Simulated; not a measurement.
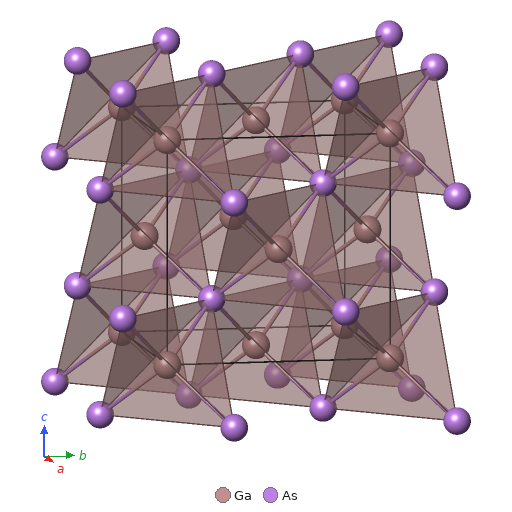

System: GaAs, space group F-43m (No. 216). The picture shows the conventional cell.

The cell holds 2 atoms.

Computed with an electronic-structure code: volume and cell lengths of one structure relaxed by several density functionals; plane waves with PAW datasets, Γ-centred k mesh. All runs: no spin polarisation.

- occupations: Gaussian
- smearing width: 0.02 eV

The space group named is that of the starting cell.

Describe the result: the volume by functional. The cases: PBEsol; PBE; PBE+D3(BJ).

PBEsol gives 22.64 Å³/atom, PBE+D3(BJ) 22.85 Å³/atom and PBE 23.71 Å³/atom.

```
functional  volume (Å³/atom)  gap on the k mesh (eV)
    PBEsol             22.64                   0.424
       PBE             23.71                   0.161
PBE+D3(BJ)             22.85                   0.431
```

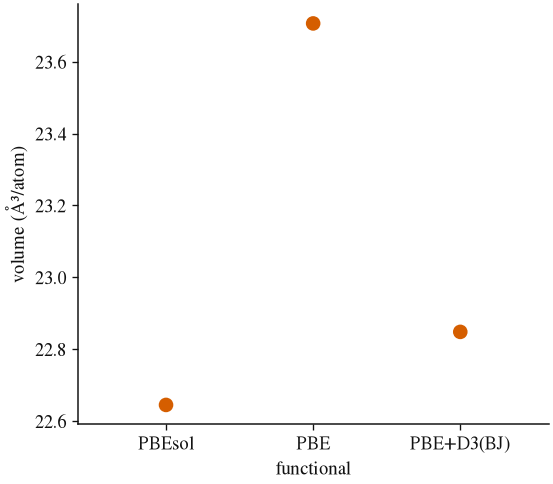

Caveats: a crossing between the sampled k points may be missed.

Cost: 3 of the runs behind this (inputs of 2 atoms) needed 25 to 33 s of wall time each, on one thread of Arm Neoverse V1 or Arm Neoverse V2. The hosts were shared, and the program was a development build.
